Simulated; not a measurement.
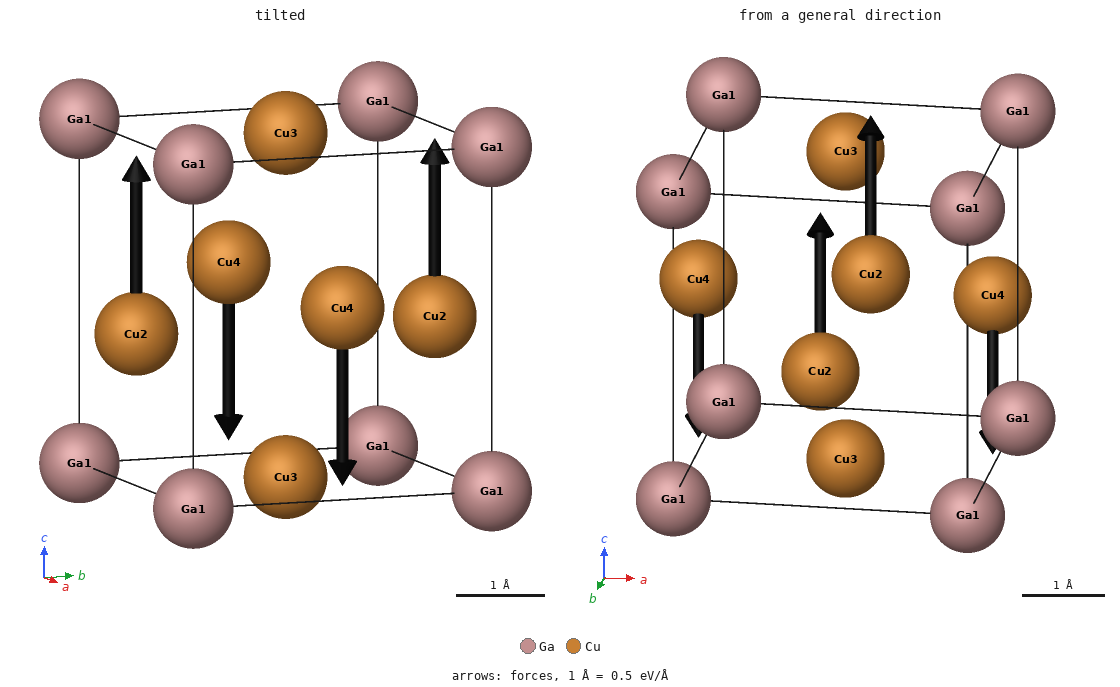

Drawn in the spheres-only manner and seen slightly off an axis and from a general direction. The edges of the simulation cell are marked. The arrows are the computed forces on the atoms.

System: GaCu$_{3}$. Level of theory and settings: DFT PBE, scalar-relativistic, plane waves, PAW, a 420 eV plane-wave basis, k-point mesh 10×10×10, Gaussian smearing of 0.1 eV, no spin polarisation.

> Judging by the arrows, is the geometry relaxed?

No. The atoms still feel forces of up to about 0.8 eV/Å, far above a usual threshold of 0.01 to 0.03 eV/Å.

> Find the atom with the largest force.

Cu2 and Cu4, about 0.8 eV/Å.

It goes back to a structure listed in the Materials Project. The cell was then strained or its atoms displaced on purpose. It was run through an electronic-structure code as a DFT input.

Timing: the PBE single point behind this (4 atoms in its input) took 41 s of wall time on one thread (processor not recorded). The program was a development build.
